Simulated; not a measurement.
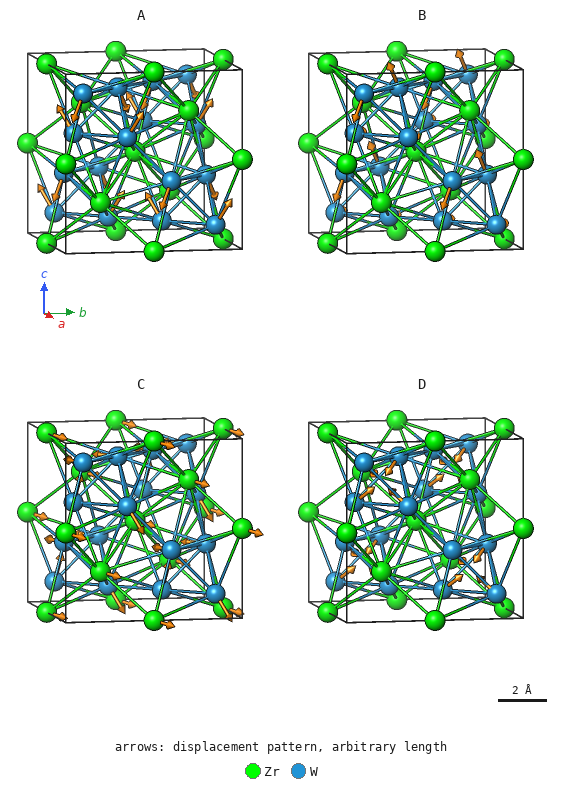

Four optical modes of solid ZrW2 at the zone centre, in no order (one member of each degenerate set). Displacements are drawn as orange arrows; their common scale and sign are arbitrary. The picture is a ball-and-stick view of the conventional cell (4 times the calculation's cell), seen slightly off an axis. Lengths and directions refer to the drawn axes.

These are results of an electronic-structure code, DFT PBEsol, scalar-relativistic, plane waves, PAW, not measurements. (plane-wave cutoff 420 eV; k-point mesh 8 × 8 × 8; occupations fermi dirac; smearing width 0.15 eV; no spin polarisation)

The frequencies depend somewhat on the k-mesh and the smearing.

Q: Rank the modes by frequency, softest first.

A: B (133 cm⁻¹), A (170 cm⁻¹), C (206 cm⁻¹), D (265 cm⁻¹). B, T₂u: The Zr atoms stay at rest; atoms of one kind move against one another, with no net shift of their sublattice. A, E_u: The Zr atoms stay at rest; atoms of one kind move against one another, with no net shift of their sublattice. C, T₁u: The kinetic energy is shared as W 87 %, Zr 13 %. D, A₂u: The Zr atoms stay at rest; atoms of one kind move against one another, with no net shift of their sublattice. The crystal is metallic in this run.

Time and hardware: the PBEsol phonon run behind this took 98 s (wall time) on 2 threads (processor not recorded). The program was a development build.
